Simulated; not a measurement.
**Geometry relaxation, with input and output: In₆N₆F (part 3 of 6)**

Continued. System: In₆N₆F (slab, 26 atoms in the cell). Method: DFT PBE+D3(BJ), scalar-relativistic, plane waves, PAW, no spin polarisation; cutoff 420 eV, 3×3×1 k-mesh, Gaussian smearing of 0.1 eV. The structure derives from an entry of the Crystallography Open Database. The input holds or restrains some coordinates. It belongs to a series of runs on one base structure; here: 1 F2 a cell, tilted, over a bridge In-In site.

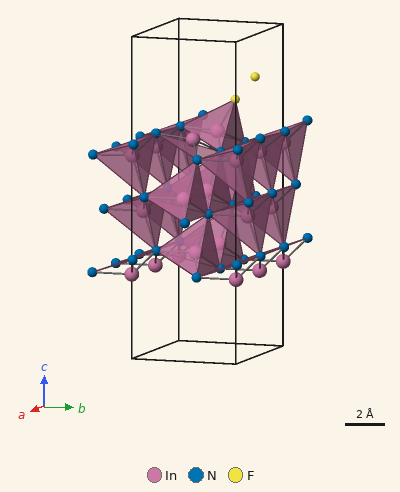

**Figure 1.** The geometry at step 3 of the log (polyhedral view of the cell of the calculation, with the vacuum cut short, seen slightly off an axis; polyhedra are completed across the faces of the cell).

### Output, continued
```
  k-point 1: bands = ["-22.0329", "-21.9999", "-15.6930", "-15.6135", "-15.1913", "-15.1582", "-15.1342", "-15.0569", "-14.8649", "-14.8213", "-14.7997", "-14.7895", "-14.7893", "-14.6871", "-14.4301", "-14.3825", "-14.3576", "-14.3479", "-14.2522", "-14.2374", "-14.2087", "-13.9649", "-13.9575", "-13.9152", "-13.8254", "-13.7696", "-13.7695", "-13.7428", "-13.6875", "-13.6764", "-13.6414", "-13.6097", "-13.6036", "-13.5924", "-13.5727", "-13.5683", "-13.5480", "-13.5385", "-13.5359", "-13.5343", "-13.5100", "-13.4914", "-13.4878", "-13.4722", "-13.4673", "-13.4603", "-13.4426", "-13.4350", "-13.4251", "-13.4031", "-13.3922", "-13.3860", "-13.3310", "-13.3275", "-13.3260", "-13.3214", "-13.3196", "-13.3065", "-13.2676", "-13.2299", "-13.2063", "-13.1425", "-13.1300", "-12.7016", "-12.3781", "-12.1002", "-11.9452", "-11.8217", "-11.7568", "-11.5665", "-11.3828", "-11.3578", "-11.3278", "-11.1816", "-5.8376", "-5.8107", "-5.6877", "-5.5723", "-5.5328", "-5.1575", "-5.1569", "-5.0413", "-4.8337", "-4.6998", "-3.8736", "-3.8102", "-3.7921", "-3.7311", "-3.3529", "-3.1583", "-3.0311", "-2.9800", "-2.7694", "-2.7102", "-2.6802", "-2.4925", "-2.3308", "-2.2366", "-2.1618", "-1.9962", "-1.9612", "-1.8007", "-1.7764", "-1.7346", "-1.7048", "-1.5213", "-1.4291", "-1.2389", "-1.2374", "-1.1282", "-0.7747", "-0.7626", "-0.7154", "-0.5927", "-0.5900", "-0.5304", "0.6039", "1.1507", "1.8094", "2.5369", "2.7596", "2.9920", "3.1968", "3.5516", "3.6572", "3.6839", "4.0247", "4.2374", "4.2525", "4.6651", "4.7689", "4.9245", "5.0116", "5.5625", "5.7536", "5.8973", "5.9834", "6.0847", "6.1686", "6.2326", "6.4830"]
  k-point 2: bands = ["-22.0245", "-22.0079", "-15.6856", "-15.6469", "-15.2142", "-15.2125", "-15.1223", "-15.0654", "-14.8789", "-14.8609", "-14.8539", "-14.8342", "-14.7531", "-14.6947", "-14.4472", "-14.4131", "-14.3157", "-14.2951", "-14.2635", "-14.2519", "-14.1032", "-14.0162", "-13.9440", "-13.9288", "-13.7815", "-13.7574", "-13.7426", "-13.7252", "-13.7223", "-13.7009", "-13.6874", "-13.6354", "-13.6098", "-13.5893", "-13.5662", "-13.5624", "-13.5588", "-13.5411", "-13.5281", "-13.5071", "-13.5036", "-13.4966", "-13.4917", "-13.4755", "-13.4721", "-13.4617", "-13.4493", "-13.4365", "-13.4323", "-13.4045", "-13.4038", "-13.3854", "-13.3644", "-13.3623", "-13.3443", "-13.3357", "-13.3234", "-13.3175", "-13.2972", "-13.2043", "-13.2014", "-13.1637", "-13.1494", "-12.7994", "-12.7524", "-12.2197", "-11.8957", "-11.5715", "-11.5174", "-11.3392", "-11.2686", "-11.2234", "-10.9978", "-10.9658", "-5.7339", "-5.4329", "-5.4098", "-5.3809", "-5.2950", "-5.2943", "-4.9297", "-4.5481", "-4.5372", "-4.2534", "-4.1259", "-4.0499", "-3.9902", "-3.7917", "-3.5899", "-3.5187", "-3.3882", "-3.3575", "-3.2250", "-3.1886", "-2.9399", "-2.9158", "-2.7696", "-2.7104", "-2.4727", "-2.3573", "-2.2394", "-2.0765", "-1.9160", "-1.7501", "-1.7341", "-1.7187", "-1.5740", "-1.4075", "-1.2572", "-0.9690", "-0.9045", "-0.8274", "-0.8043", "-0.6684", "-0.5486", "-0.4196", "0.3901", "0.8466", "1.6571", "2.6881", "2.8529", "3.2434", "3.8005", "3.9790", "4.4375", "4.5026", "4.6461", "4.6708", "4.8296", "4.9834", "5.1096", "5.3059", "5.3743", "5.4965", "5.7366", "5.9453", "5.9469", "6.0882", "6.1336", "6.1910", "6.2512"]
  k-point 4: bands = ["-22.0244", "-22.0079", "-15.6657", "-15.6243", "-15.1756", "-15.1582", "-15.1079", "-15.0676", "-14.8461", "-14.8192", "-14.8178", "-14.8077", "-14.7499", "-14.7087", "-14.4474", "-14.4125", "-14.3239", "-14.3122", "-14.2666", "-14.2595", "-14.1407", "-14.0316", "-13.9280", "-13.9126", "-13.8053", "-13.7650", "-13.7364", "-13.7297", "-13.6905", "-13.6743", "-13.6600", "-13.6431", "-13.6330", "-13.5773", "-13.5693", "-13.5496", "-13.5494", "-13.5380", "-13.5355", "-13.5206", "-13.5177", "-13.5028", "-13.4981", "-13.4844", "-13.4742", "-13.4605", "-13.4275", "-13.4234", "-13.4170", "-13.4045", "-13.3924", "-13.3679", "-13.3644", "-13.3582", "-13.3471", "-13.3402", "-13.3300", "-13.3022", "-13.2120", "-13.2080", "-13.1737", "-13.1663", "-13.1041", "-12.5660", "-12.5061", "-12.1997", "-12.0675", "-11.7998", "-11.7840", "-11.6630", "-11.5138", "-11.3748", "-11.2603", "-11.1588", "-5.6187", "-5.5173", "-5.5015", "-5.3505", "-5.1516", "-5.0741", "-4.9243", "-4.8642", "-4.7591", "-4.4438", "-4.1657", "-3.8332", "-3.8202", "-3.6264", "-3.3731", "-3.2918", "-3.2720", "-3.1188", "-3.0102", "-2.8678", "-2.6595", "-2.5959", "-2.5496", "-2.3673", "-2.3614", "-2.1177", "-2.0848", "-2.0250", "-1.9869", "-1.7301", "-1.7291", "-1.5596", "-1.4822", "-1.3705", "-1.2817", "-1.1851", "-1.1801", "-0.9455", "-0.7439", "-0.6375", "-0.5824", "-0.5537", "0.7645", "1.0022", "2.3140", "2.8756", "2.9470", "3.2628", "3.4039", "3.8210", "3.9769", "4.1460", "4.1663", "4.4679", "4.4922", "4.9144", "4.9954", "5.2642", "5.2650", "5.4838", "5.6469", "5.8605", "6.0211", "6.0753", "6.1481", "6.2607", "6.3974"]
--- Relaxed structure (34 steps of the walk, 34 accepted, 0 SCFs on fresh bases) ---
  F+E_penalty+E_count = -73393.14207936 eV   max|allowed force component| = 3.003e-2 eV/Å
  atoms:
    - { symbol: In, position: [0.5, 0.0018642791000000004, 0.3081342244] }
    - { symbol: In, position: [0.0, 0.0018642791000000004, 0.3081342244] }
    - { symbol: N, position: [0.5, 0.6231357209000001, 0.3081342244] }
    - { symbol: N, position: [0.0, 0.6231357209000001, 0.3081342244] }
    - { symbol: In, position: [0.75, 0.5018642791000001, 0.3476662585] }
    - { symbol: In, position: [0.25, 0.5018642791000001, 0.3476662585] }
    - { symbol: N, position: [0.75, 0.12313572090000001, 0.3476662585] }
    - { symbol: N, position: [0.25, 0.12313572090000001, 0.3476662585] }
    - { symbol: In, position: [0.75, 0.0018642791000000004, 0.4267303266] }
    - { symbol: In, position: [0.25, 0.0018642791000000004, 0.4267303266] }
    - { symbol: N, position: [0.75, 0.6231357209000001, 0.4267303266] }
    - { symbol: N, position: [0.25, 0.6231357209000001, 0.4267303266] }
    - { symbol: In, position: [-7.13906347935788e-6, 0.507531674537477, 0.46809148153371194] }
    - { symbol: In, position: [0.49999833741768723, 0.5075606377853233, 0.4680887617278697] }
    - { symbol: N, position: [-1.2579812861970116e-5, 0.12834469541923868, 0.4634079268285074] }
    - { symbol: N, position: [0.4999921177176144, 0.12838234420767625, 0.4634024763193898] }
    - { symbol: In, position: [0.00018713606168916335, 0.009214097054431394, 0.5456156937129999] }
    - { symbol: In, position: [0.5002022051035918, 0.00926869870018385, 0.5456033718090385] }
    - { symbol: N, position: [0.0001426010661738536, 0.6349209404430016, 0.5456275260358691] }
    - { symbol: N, position: [0.5001459781570234, 0.6349820653446603, 0.5456264082253692] }
    - { symbol: In, position: [0.2505123143392771, 0.5087230390737717, 0.5934372742293716] }
    - { symbol: In, position: [0.7505178324204955, 0.5087459845013227, 0.5934296197456689] }
    - { symbol: N, position: [0.25021593698829303, 0.15025282827684663, 0.5745591592953837] }
    - { symbol: N, position: [0.7502264450632291, 0.15024227946913563, 0.574578079883024] }
    - { symbol: F, position: [0.0009703063442551736, 0.524949882760697, 0.6454352699302778] }
    - { symbol: F, position: [0.5009962605810101, 0.5251211729718436, 0.6454292912347044] }
```

### Trajectory as extended XYZ (Å, eV, eV/Å), 32 of the 34 frames kept, from step=1 to step=34
```
26
Lattice="7.1108 0.0000 0.0000 0.0000 5.7469 0.0000 0.0000 0.0000 25.9627" Properties=species:S:1:pos:R:3:forces:R:3 step=1 energy=-73388.58080
In    3.5554    0.0107    8.0000    0.0009  -1.3694   0.8837
In    0.0000    0.0107    8.0000   -0.0013  -1.3583   0.8922
N     3.5554    3.5811    8.0000   -0.0011   0.4393   0.2051
N     0.0000    3.5811    8.0000    0.0000   0.4392   0.2092
In    5.3331    2.8841    9.0264   -0.0138   0.7608  -0.9915
In    1.7777    2.8841    9.0264    0.0142   0.7598  -0.9961
N     5.3331    0.7076    9.0264    0.0029   0.3471  -0.8264
N     1.7777    0.7076    9.0264   -0.0029   0.3461  -0.8233
In    5.3331    0.0107   11.0791    0.0105  -0.2490   0.3907
In    1.7777    0.0107   11.0791   -0.0096  -0.2471   0.3946
N     5.3331    3.5811   11.0791   -0.0100   0.0740   0.3230
N     1.7777    3.5811   11.0791    0.0130   0.0790   0.3384
In    0.0000    2.8736   12.0550   -0.0033   0.0186   0.1030
In    3.5554    2.8736   12.0550    0.0134  -0.0005   0.0342
N     0.0000    0.7002   12.0835    0.0000  -0.0068  -0.0701
N     3.5554    0.7002   12.0835   -0.0028   0.0086  -0.0643
In    0.0000    0.0228   14.2278    0.0333  -0.0196   0.0786
In    3.5554    0.0228   14.2278   -0.0196   0.0096   0.0735
N     0.0000    3.6049   14.1633   -0.0246   0.0055  -0.0739
N     3.5554    3.6049   14.1633    0.1461  -0.0127  -0.2637
In    1.7777    2.7108   14.9219   -0.0696  -0.0364   0.0683
In    5.3331    2.7108   14.9219    0.0329   0.0199   0.0454
N     1.7777    0.6708   15.1844   -0.0446   0.3073  -0.4191
N     5.3331    0.6708   15.1844   -0.0052   0.0025  -0.0551
F     1.7027    4.9244   17.4626   -2.3380   1.5393   2.2951
F     2.6666    4.2403   16.6844    2.2835  -1.8597  -1.7544
26
Lattice="7.1108 0.0000 0.0000 0.0000 5.7469 0.0000 0.0000 0.0000 25.9627" Properties=species:S:1:pos:R:3:forces:R:3 step=2 energy=-73388.87824
In    3.5554    0.0107    8.0000    0.0019  -1.3575   0.8837
In    0.0000    0.0107    8.0000   -0.0018  -1.3473   0.8919
N     3.5554    3.5811    8.0000   -0.0019   0.4416   0.1989
N     0.0000    3.5811    8.0000   -0.0001   0.4445   0.1992
In    5.3331    2.8841    9.0264   -0.0045   0.7548  -0.9664
In    1.7777    2.8841    9.0264    0.0044   0.7532  -0.9703
N     5.3331    0.7076    9.0264    0.0015   0.3439  -0.8482
N     1.7777    0.7076    9.0264   -0.0020   0.3431  -0.8441
In    5.3331    0.0107   11.0791    0.0138  -0.2741   0.3563
In    1.7777    0.0107   11.0791   -0.0148  -0.2626   0.3745
N     5.3331    3.5811   11.0791    0.0352   0.0903   0.2421
N     1.7777    3.5811   11.0791   -0.0196   0.0899   0.2880
In   -0.0004    2.8769   12.0585   -0.0068   0.0115   0.0501
In    3.5568    2.8705   12.0446    0.0073   0.0111   0.0733
N    -0.0004    0.7040   12.0736   -0.0070   0.0004  -0.0591
N     3.5556    0.7011   12.0737    0.0026   0.0112  -0.0683
In   -0.0060    0.0305   14.2171    0.0303  -0.0139   0.1163
In    3.5593    0.0286   14.2176   -0.0445  -0.0413   0.1665
N    -0.0056    3.6170   14.1534   -0.0147   0.0109  -0.0759
N     3.5709    3.6116   14.1342    0.0561   0.0127  -0.1815
In    1.7794    2.7425   14.9076    0.1095   0.2280   0.3422
In    5.3368    2.7199   14.9233   -0.0386   0.0294   0.0939
N     1.7751    0.7082   15.1273   -0.0035   0.0184  -0.2683
N     5.3321    0.6791   15.1757   -0.0001   0.0211  -0.0752
F     1.7062    4.8679   17.6490   -1.6440   1.1619   1.7584
F     2.6473    4.1696   16.7491    1.5412  -1.4813  -1.6769
26
Lattice="7.1108 0.0000 0.0000 0.0000 5.7469 0.0000 0.0000 0.0000 25.9627" Properties=species:S:1:pos:R:3:forces:R:3 step=3 energy=-73389.26153
In    3.5554    0.0107    8.0000    0.0014  -1.3461   0.8808
In    0.0000    0.0107    8.0000   -0.0006  -1.3368   0.8885
N     3.5554    3.5811    8.0000   -0.0019   0.4426   0.1933
N     0.0000    3.5811    8.0000   -0.0013   0.4503   0.1895
In    5.3331    2.8841    9.0264    0.0046   0.7536  -0.9307
In    1.7777    2.8841    9.0264   -0.0059   0.7520  -0.9288
N     5.3331    0.7076    9.0264    0.0001   0.3393  -0.8638
N     1.7777    0.7076    9.0264   -0.0016   0.3394  -0.8654
In    5.3331    0.0107   11.0791    0.0078  -0.3119   0.3464
In    1.7777    0.0107   11.0791   -0.0142  -0.2818   0.3739
N     5.3331    3.5811   11.0791    0.0918   0.0943   0.1572
N     1.7777    3.5811   11.0791   -0.0590   0.0825   0.2428
In   -0.0011    2.8799   12.0669    0.0071   0.0019   0.0267
In    3.5584    2.8668   12.0380   -0.0155   0.0073   0.0929
N    -0.0012    0.7055   12.0656    0.0019   0.0153  -0.0081
N     3.5559    0.7001   12.0668   -0.0060   0.0143  -0.0352
In   -0.0120    0.0323   14.2153   -0.0396   0.0155   0.0968
In    3.5624    0.0287   14.2203   -0.0024  -0.0681   0.1839
N    -0.0093    3.6236   14.1495   -0.0089   0.0103  -0.0594
N     3.5873    3.6164   14.0999   -0.0036   0.0116  -0.1045
In    1.7866    2.7895   14.9290    0.2988   0.5536   0.7463
In    5.3365    2.7369   14.9431   -0.0865   0.0417   0.1130
N     1.7719    0.7530   15.0572    0.0321  -0.1651  -0.2372
N     5.3314    0.6925   15.1651    0.0031   0.0195  -0.0979
F     1.7156    4.8383   17.8410   -0.7668   0.5819   0.9334
F     2.6181    4.0691   16.7418    0.5626  -1.0168  -1.3313
26
Lattice="7.1108 0.0000 0.0000 0.0000 5.7469 0.0000 0.0000 0.0000 25.9627" Properties=species:S:1:pos:R:3:forces:R:3 step=4 energy=-73389.65352
In    3.5554    0.0107    8.0000   -0.0006  -1.3373   0.8798
In    0.0000    0.0107    8.0000    0.0014  -1.3273   0.8854
N     3.5554    3.5811    8.0000    0.0000   0.4450   0.1838
N     0.0000    3.5811    8.0000   -0.0033   0.4570   0.1760
In    5.3331    2.8841    9.0264    0.0150   0.7521  -0.8782
In    1.7777    2.8841    9.0264   -0.0176   0.7535  -0.8649
N     5.3331    0.7076    9.0264    0.0014   0.3360  -0.8793
N     1.7777    0.7076    9.0264   -0.0032   0.3372  -0.8895
In    5.3331    0.0107   11.0791   -0.0040  -0.3417   0.3637
In    1.7777    0.0107   11.0791   -0.0079  -0.2962   0.3957
N     5.3331    3.5811   11.0791    0.1636   0.0890   0.0954
N     1.7777    3.5811   11.0791   -0.1023   0.0697   0.2003
In   -0.0008    2.8865   12.0842    0.0696  -0.0089   0.0625
In    3.5594    2.8646   12.0379   -0.0742  -0.0076   0.1191
N    -0.0017    0.7091   12.0598    0.0043   0.0254   0.0555
N     3.5560    0.6997   12.0623   -0.0044   0.0168   0.0117
In   -0.0151    0.0362   14.2188   -0.0626   0.0528   0.0267
In    3.5679    0.0283   14.2309    0.0164  -0.0461   0.0811
N     0.0029    3.6291   14.1599   -0.0441  -0.0007  -0.0370
N     3.6041    3.6225   14.0687    0.0271   0.0099  -0.0536
In    1.8100    2.8724   15.0299    0.0425   0.0589   0.2446
In    5.3387    2.7623   14.9708   -0.0816   0.0915   0.0617
N     1.7725    0.8186   14.9744    0.0490  -0.2051  -0.2361
N     5.3335    0.7127   15.1509   -0.0048   0.0234  -0.0723
F     1.7022    4.7944   17.9889   -0.3833   0.2945   0.3946
F     2.5578    3.9106   16.6481    0.4024  -0.2413  -0.3255
26
Lattice="7.1108 0.0000 0.0000 0.0000 5.7469 0.0000 0.0000 0.0000 25.9627" Properties=species:S:1:pos:R:3:forces:R:3 step=5 energy=-73389.74160
In    3.5554    0.0107    8.0000    0.0041  -1.3292   0.8823
In    0.0000    0.0107    8.0000   -0.0034  -1.3212   0.8821
N     3.5554    3.5811    8.0000   -0.0035   0.4473   0.1753
N     0.0000    3.5811    8.0000    0.0020   0.4632   0.1635
In    5.3331    2.8841    9.0264    0.0229   0.7460  -0.7962
In    1.7777    2.8841    9.0264   -0.0265   0.7437  -0.8121
N     5.3331    0.7076    9.0264    0.0016   0.3347  -0.9004
N     1.7777    0.7076    9.0264   -0.0037   0.3354  -0.8941
In    5.3331    0.0107   11.0791   -0.0026  -0.3049   0.3622
In    1.7777    0.0107   11.0791   -0.0133  -0.2543   0.4684
N     5.3331    3.5811   11.0791    0.1836   0.0532   0.2053
N     1.7777    3.5811   11.0791   -0.1255   0.0732   0.2391
In    0.0061    2.9002   12.1156   -0.0274  -0.0664   0.0048
In    3.5525    2.8686   12.0608    0.0326  -0.0501   0.0078
N    -0.0022    0.7205   12.0618   -0.0351  -0.0349   0.0012
N     3.5561    0.7033   12.0635    0.0327  -0.0202  -0.0169
In   -0.0472    0.0347   14.2138    0.0995   0.0852  -0.0011
In    3.5954    0.0092   14.2317   -0.0996   0.0607  -0.0220
N     0.0091    3.6242   14.1967   -0.0547   0.0212   0.0437
N     3.5903    3.6137   14.0773    0.0705   0.0332   0.0058
In    1.8187    2.8850   15.1312   -0.1511  -0.2603  -0.1547
In    5.3211    2.8186   15.0366   -0.0137  -0.0410  -0.0854
N     1.7771    0.8194   14.8548   -0.0234   0.2019   0.0742
N     5.3286    0.7609   15.1422    0.0076  -0.0878  -0.0153
F     1.6130    4.8997   18.1206   -0.2035   0.1307  -0.0263
F     2.5846    3.9006   16.6769    0.3298   0.0409   0.2098
```

Time and hardware: the PBE+D3(BJ) relaxation behind this (26 atoms in its input) took 18 min (wall time) on 4 threads of Arm Neoverse V2, with a peak memory of 3 GiB. Launch command: `dft run input.yaml --threads 4 --pin off --max-ram 10240MiB --backend cpu --events-out ev --progress --plain --runs-dir out`. The host was shared with other jobs. The program was a development build.
